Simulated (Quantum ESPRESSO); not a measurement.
Single-point calculation of ZnO (part 2 of 2)

Continued. System: ZnO (4 atoms in the cell). Method: Kohn-Sham DFT of a periodic cell, PBE, SSSP 1.3 efficiency PBE, no spin polarisation (Quantum ESPRESSO 7.5); cutoff 748.31 eV, 9×9×5 k-mesh, fermi-dirac of 0.05 eV. The structure derives from an entry of the Crystallography Open Database. The volume is scaled by 0.96.

Geometry of the input (Å; fractional positions):
```
3.2054  0.0000  0.0000
-1.6027  2.7760  0.0000
0.0000  0.0000  5.1354
Zn 0.6667  0.3333  0.0000
Zn 0.3333  0.6667  0.5000
O  0.3333  0.6667  0.8790
O  0.6667  0.3333  0.3790
```

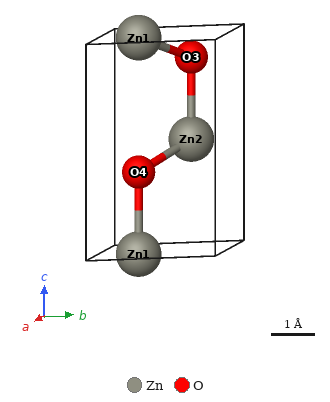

The structure as given in the input (ball-and-stick view of the cell of the calculation, seen slightly off an axis; atoms are numbered from 1 in the order of the input).

### Output, continued
```
  -113.9719-113.9718 -68.1733 -68.1724 -68.1703 -68.1701 -68.1698 -68.1695
    -8.4129  -8.2141   3.2113   3.2619   3.8060   3.8168   3.8618   3.9065
     4.9789   4.9989   5.0745   5.1042   6.7351   7.2749   7.9070   8.4500
     8.5453   8.7985  13.6629  14.8121  18.9240  19.6830  21.2125  21.7283
    23.1261  23.4037  26.2621  27.7354

          k = 0.0000 0.3849 0.0000 (  2124 PWs)   bands (ev):

  -113.9719-113.9717 -68.1738 -68.1716 -68.1714 -68.1710 -68.1703 -68.1694
    -8.3815  -7.9194   3.2500   3.6312   3.8264   4.0138   4.2576   4.3426
     4.7908   4.9768   5.1664   5.2655   5.5819   6.2507   7.2038   7.5256
     8.6497   8.8761  13.9021  17.2418  17.5708  18.4993  20.8401  22.1433
    23.1610  23.8942  25.7410  28.1874

          k = 0.0000 0.3849 0.1248 (  2124 PWs)   bands (ev):

  -113.9719-113.9718 -68.1737 -68.1720 -68.1714 -68.1708 -68.1702 -68.1695
    -8.3359  -7.9616   3.1976   3.4669   3.8575   3.9785   4.1755   4.2037
     4.8594   4.9930   5.1440   5.2518   5.9043   6.4630   7.1557   7.6682
     8.6703   8.7553  14.0001  16.4714  18.0901  18.5708  20.7802  22.2759
    23.1846  23.7831  24.8779  28.4149

          k = 0.0000 0.3849 0.2497 (  2124 PWs)   bands (ev):

  -113.9718-113.9718 -68.1734 -68.1728 -68.1710 -68.1707 -68.1700 -68.1697
    -8.2177  -8.0745   3.1255   3.2042   3.9473   3.9675   4.0321   4.0778
     5.0035   5.0361   5.0925   5.1473   6.2629   6.5301   7.6599   8.0221
     8.3943   8.4342  14.4817  15.4106  18.5075  18.6857  20.8573  21.6882
    23.3005  23.5321  25.3018  27.1074

          k = 0.0000 0.5132 0.0000 (  2128 PWs)   bands (ev):

  -113.9718-113.9717 -68.1733 -68.1722 -68.1719 -68.1716 -68.1705 -68.1695
    -8.1835  -7.9014   3.3009   3.5387   3.8670   4.1928   4.3157   4.4323
     4.9177   5.0678   5.1805   5.3320   5.5543   5.9733   6.6355   7.1511
     8.2415   8.6643  15.1571  16.7278  17.2327  18.2948  20.4548  22.0861
    22.9594  24.0488  25.8074  28.5062

          k = 0.0000 0.5132 0.1248 (  2130 PWs)   bands (ev):

  -113.9718-113.9717 -68.1735 -68.1725 -68.1718 -68.1712 -68.1704 -68.1696
    -8.1533  -7.9247   3.2289   3.3886   3.9079   4.1473   4.2518   4.3611
     4.9924   5.0736   5.1584   5.3013   5.5827   5.9906   6.9724   7.3198
     8.3504   8.5328  15.0025  16.3225  17.6308  18.3514  20.3471  22.2897
    23.0484  23.9299  24.7744  28.5731

          k = 0.0000 0.5132 0.2497 (  2128 PWs)   bands (ev):

  -113.9718-113.9718 -68.1735 -68.1732 -68.1713 -68.1710 -68.1702 -68.1699
    -8.0772  -7.9897   3.1198   3.1642   4.0251   4.1232   4.1645   4.1957
     5.0912   5.1135   5.1205   5.2188   5.7115   5.8707   7.7244   7.7422
     8.1816   8.3037  15.0404  15.6180  18.0761  18.3328  20.6072  21.6387
    23.2967  23.6336  25.0994  27.0416

          k = 0.1111 0.1925 0.0000 (  2121 PWs)   bands (ev):

  -113.9720-113.9718 -68.1744 -68.1710 -68.1705 -68.1701 -68.1697 -68.1692
    -8.6933  -8.0118   3.4268   3.6239   3.7529   3.7908   3.9517   3.9914
     4.8192   4.8880   5.1454   5.2516   5.4000   7.6006   7.9024   8.3730
     9.1705   9.2081  12.1876  16.2255  17.8799  20.1891  21.8254  22.9675
    23.2715  24.8132  25.5423  25.6675

          k = 0.1111 0.1925 0.1248 (  2123 PWs)   bands (ev):

  -113.9719-113.9718 -68.1741 -68.1714 -68.1704 -68.1700 -68.1697 -68.1693
    -8.6300  -8.0785   3.3720   3.4853   3.7387   3.7420   3.8973   3.9554
     4.8696   4.9223   5.1265   5.1820   5.9197   7.7221   7.8467   8.3182
     9.0710   9.1057  12.5344  15.7062  18.2239  20.2690  21.8784  22.3819
    22.8073  24.1180  26.1408  26.6062

          k = 0.1111 0.1925 0.2497 (  2107 PWs)   bands (ev):

  -113.9719-113.9718 -68.1733 -68.1723 -68.1701 -68.1699 -68.1697 -68.1695
    -8.4624  -8.2516   3.2654   3.2739   3.7439   3.7590   3.8398   3.8776
     4.9827   4.9941   5.0718   5.0983   6.7771   7.4575   8.0916   8.4951
     8.6639   8.8383  13.4535  14.6255  19.0226  20.0383  21.4123  21.6556
    22.8829  23.3751  27.4695  27.6061

          k = 0.1111 0.3208 0.0000 (  2125 PWs)   bands (ev):

  -113.9719-113.9717 -68.1740 -68.1713 -68.1712 -68.1708 -68.1702 -68.1695
    -8.4686  -7.9390   3.3333   3.6293   3.7972   3.9249   4.1893   4.2561
     4.7666   4.9251   5.1595   5.2754   5.5429   6.7016   7.2856   7.6800
     8.8277   8.8652  13.5000  17.1574  17.8973  18.9359  20.9624  22.0327
    22.6704  24.4888  25.6518  26.8003

          k = 0.1111 0.3208 0.1248 (  2119 PWs)   bands (ev):

  -113.9719-113.9718 -68.1738 -68.1718 -68.1710 -68.1706 -68.1701 -68.1695
    -8.4175  -7.9886   3.2770   3.4918   3.8000   3.8900   4.0838   4.1441
     4.8391   4.9669   5.1387   5.2416   5.9793   6.8656   7.2759   7.7130
     8.7304   8.8193  13.6832  16.4830  18.2401  19.0371  21.0957  21.8304
    22.4122  24.4561  25.4562  27.2675

          k = 0.1111 0.3208 0.2497 (  2115 PWs)   bands (ev):

  -113.9718-113.9718 -68.1733 -68.1726 -68.1707 -68.1705 -68.1700 -68.1697
    -8.2839  -8.1198   3.1900   3.2478   3.8362   3.8685   3.9877   4.0423
     4.9852   5.0227   5.0890   5.1374   6.5300   6.8759   7.6890   7.9933
     8.3970   8.4936  14.3233  15.3608  18.7388  19.1128  20.8844  21.2547
    22.8536  23.6825  26.3230  27.5375

          k = 0.1111 0.4491 0.0000 (  2127 PWs)   bands (ev):

  -113.9718-113.9717 -68.1734 -68.1719 -68.1717 -68.1714 -68.1705 -68.1697
    -8.2380  -7.8998   3.3389   3.6383   3.8342   4.0900   4.3602   4.4172
     4.8511   4.9728   5.1811   5.4066   5.5021   6.1440   6.8191   7.0104
     8.3518   8.5652  14.8706  17.2858  17.5607  18.3344  20.6340  21.7085
    22.2835  24.0120  25.9189  28.2507

          k = 0.1111 0.4491 0.1248 (  2125 PWs)   bands (ev):

  -113.9718-113.9718 -68.1735 -68.1723 -68.1716 -68.1710 -68.1705 -68.1698
    -8.2029  -7.9289   3.2748   3.4882   3.8581   4.0520   4.2480   4.3188
     4.8912   5.0390   5.1649   5.3380   5.6820   6.2898   6.9429   7.2040
     8.3588   8.5016  14.8723  16.7051  17.9640  18.3961  20.4207  21.7928
    22.2635  24.1431  25.5860  28.1428

          k = 0.1111 0.4491 0.2497 (  2119 PWs)   bands (ev):

  -113.9718-113.9718 -68.1734 -68.1730 -68.1712 -68.1709 -68.1702 -68.1700
    -8.1136  -8.0087   3.1800   3.2427   3.9399   4.0135   4.1370   4.1777
     5.0167   5.0698   5.1491   5.2205   5.9422   6.1798   7.4832   7.7539
     8.0362   8.3775  15.1348  15.8528  18.3110  18.4673  20.3469  20.9938
    23.1939  23.9538  25.7582  27.0944

          k = 0.1111 0.5774 0.0000 (  2132 PWs)   bands (ev):

  -113.9718-113.9717 -68.1731 -68.1721 -68.1720 -68.1716 -68.1707 -68.1698
    -8.1236  -7.9053   3.3906   3.6419   3.8485   4.1694   4.3339   4.4961
     4.9134   5.0297   5.2002   5.2414   5.7606   5.9174   6.4277   6.9915
     8.0477   8.4439  15.8178  16.7704  17.2191  18.3060  20.4128  22.0772
    22.2747  23.6325  25.8957  29.0924

          k = 0.1111 0.5774 0.1248 (  2131 PWs)   bands (ev):

  -113.9718-113.9717 -68.1734 -68.1726 -68.1718 -68.1712 -68.1706 -68.1698
    -8.0991  -7.9222   3.3205   3.4717   3.8736   4.1466   4.2853   4.4009
     4.9971   5.0458   5.2025   5.2587   5.6893   5.8542   6.7651   7.2566
     8.1261   8.3545  15.5730  16.5609  17.5477  18.3833  20.1108  21.7370
    22.6652  23.8154  25.5838  28.7180

          k = 0.1111 0.5774 0.2497 (  2129 PWs)   bands (ev):

  -113.9718-113.9718 -68.1735 -68.1732 -68.1713 -68.1710 -68.1703 -68.1701
    -8.0384  -7.9706   3.2035   3.2382   3.9687   4.0942   4.2246   4.2476
     5.0592   5.0625   5.2552   5.2814   5.6635   5.7381   7.3106   7.8280
     7.8833   8.3118  15.5125  15.9953  18.0134  18.3439  20.0909  20.8543
    23.5512  23.9365  25.6263  27.0307

          k = 0.2222 0.3849 0.0000 (  2117 PWs)   bands (ev):

  -113.9718-113.9717 -68.1735 -68.1717 -68.1715 -68.1714 -68.1706 -68.1699
    -8.2599  -7.8997   3.4825   3.5539   3.9126   4.0034   4.3731   4.4349
     4.7562   4.9295   5.1822   5.3956   5.5686   6.5056   6.5654   6.9453
     8.3800   8.4496  14.8462  17.3221  18.3521  18.3693  20.6787  21.3618
    21.4466  24.5612  25.4139  27.7540

          k = 0.2222 0.3849 0.1248 (  2119 PWs)   bands (ev):

  -113.9718-113.9718 -68.1735 -68.1722 -68.1713 -68.1712 -68.1704 -68.1700
    -8.2230  -7.9311   3.3952   3.4912   3.9036   3.9273   4.2177   4.3050
     4.8379   5.0275   5.1691   5.3522   5.7996   6.5458   6.9141   6.9542
     8.2285   8.5225  14.9265  16.9294  18.4082  18.4501  20.5684  20.9255
    21.7704  25.0912  25.3966  27.4147

          k = 0.2222 0.3849 0.2497 (  2133 PWs)   bands (ev):

  -113.9718-113.9718 -68.1734 -68.1729 -68.1710 -68.1709 -68.1703 -68.1702
    -8.1285  -8.0168   3.2685   3.3084   3.8836   3.8990   4.1216   4.1731
     4.9915   5.0607   5.1598   5.2328   6.1243   6.3907   7.2773   7.5899
     7.9515   8.4022  15.3106  16.0841  18.5895  18.6147  20.1253  20.2388
    22.9974  24.4207  26.2395  27.3061

          k = 0.2222 0.5132 0.0000 (  2132 PWs)   bands (ev):

  -113.9718-113.9717 -68.1730 -68.1721 -68.1719 -68.1715 -68.1710 -68.1702
    -8.0861  -7.9088   3.5091   3.7813   3.9718   4.0640   4.4587   4.5609
     4.8725   4.8896   5.1904   5.2202   5.6693   5.9768   6.2117   6.9853
     7.8937   8.1029  16.2155  17.2408  17.6545  18.2478  20.5470  21.1001
    21.9756  23.5939  25.0806  29.4294

          k = 0.2222 0.5132 0.1248 (  2130 PWs)   bands (ev):

  -113.9718-113.9718 -68.1732 -68.1726 -68.1716 -68.1712 -68.1708 -68.1703
    -8.0653  -7.9216   3.4779   3.6472   3.8470   4.0631   4.3672   4.4169
     4.8885   5.0100   5.2080   5.3403   5.6318   6.0662   6.2893   7.2894
     7.8205   8.1762  16.1690  17.1042  17.7989  18.3702  19.8040  20.5572
    22.5860  24.1947  25.5660  28.4654

          k = 0.2222 0.5132 0.2497 (  2136 PWs)   bands (ev):

  -113.9718-113.9718 -68.1733 -68.1731 -68.1712 -68.1710 -68.1706 -68.1704
    -8.0145  -7.9595   3.3751   3.4162   3.8429   3.9696   4.2859   4.2936
     4.9701   5.0127   5.2947   5.3936   5.7193   5.9131   6.7780   7.3243
     7.9702   8.2907  16.2678  16.6972  18.1082  18.4876  19.1401  19.6756
    23.8196  24.8674  26.0293  26.9340

          k = 0.3333 0.5774 0.0000 (  2127 PWs)   bands (ev):

  -113.9718-113.9718 -68.1725 -68.1725 -68.1717 -68.1714 -68.1714 -68.1705
    -7.9694  -7.9694   3.5422   3.9469   3.9469   4.3035   4.6234   4.6234
     4.8080   4.9653   4.9680   4.9680   5.6223   5.9294   5.9294   7.5074
     7.5074   7.7119  17.2226  17.4570  17.4570  17.7650  20.5764  20.5764
    22.7887  23.6640  23.6640  31.1491

          k = 0.3333 0.5774 0.1248 (  2133 PWs)   bands (ev):

  -113.9718-113.9718 -68.1728 -68.1728 -68.1716 -68.1711 -68.1711 -68.1707
    -7.9650  -7.9650   3.5830   3.7900   3.7900   4.1570   4.4832   4.4832
     4.8354   4.9533   5.1982   5.1982   5.8627   5.8639   5.8639   7.5144
     7.7551   7.7551  17.3203  17.5104  17.5104  17.7433  19.8009  19.8009
    23.2108  24.5206  24.5206  29.0663

          k = 0.3333 0.5774 0.2497 (  2163 PWs)   bands (ev):

  -113.9718-113.9718 -68.1732 -68.1732 -68.1713 -68.1709 -68.1707 -68.1707
    -7.9579  -7.9579   3.5586   3.5586   3.7061   3.9082   4.4085   4.4085
     4.8786   4.9212   5.4324   5.4324   5.7480   5.7480   6.4024   7.0149
     8.1413   8.1413  17.5139  17.6661  17.6892  17.6892  18.7718  18.7718
    24.4763  25.7246  25.7246  26.5072

     the Fermi energy is     9.9846 ev

!    total energy              =   -1006.56259523 Ry
     estimated scf accuracy    <          1.7E-10 Ry
     smearing contrib. (-TS)   =      -0.00000014 Ry
     internal energy E=F+TS    =   -1006.56259508 Ry

     The total energy is F=E-TS. E is the sum of the following terms:
     one-electron contribution =    -793.52119397 Ry
     hartree contribution      =     419.97049307 Ry
     xc contribution           =     -99.60897196 Ry
     ewald contribution        =    -514.37804153 Ry
     one-center paw contrib.   =     -19.02488070 Ry

     convergence has been achieved in   9 iterations

     Forces acting on atoms (cartesian axes, Ry/au):

     atom    1 type  1   force =    -0.00000000   -0.00000000   -0.00340519
     atom    2 type  1   force =     0.00000000    0.00000000   -0.00340519
     atom    3 type  2   force =     0.00000000    0.00000000    0.00340519
     atom    4 type  2   force =    -0.00000000   -0.00000000    0.00340519

     Total force =     0.006810     Total SCF correction =     0.000019

     Computing stress (Cartesian axis) and pressure

          total   stress  (Ry/bohr**3)                   (kbar)     P=      118.92
   0.00076429   0.00000000   0.00000000          112.43        0.00        0.00
   0.00000000   0.00076429   0.00000000            0.00      112.43        0.00
   0.00000000   0.00000000   0.00089668            0.00        0.00      131.91

=------------------------------------------------------------------------------=
   JOB DONE.
=------------------------------------------------------------------------------=
```

### Key numbers

| quantity | value |
| --- | --- |
| outcome | converged |
| space group (tolerance 0.01 Å) | P6₃mc (186) |
| electrons treated | 52 |
| free energy | −13694.9818 eV |
| Fermi energy | 9.985 eV |
| gap on the k-point mesh | 0.86 eV |
| pressure | 11.89 GPa |
| largest force (length of the vector) | 0.088 eV/Å |
| hardware | 1 thread of Arm Neoverse V1, 24 GiB of memory available, shared host |
| wall time | 46 s |
| peak memory | 0.26 GiB |

### Remarks

The cell is under a pressure of 11.9 GPa at this level, so it is not at its equilibrium volume.
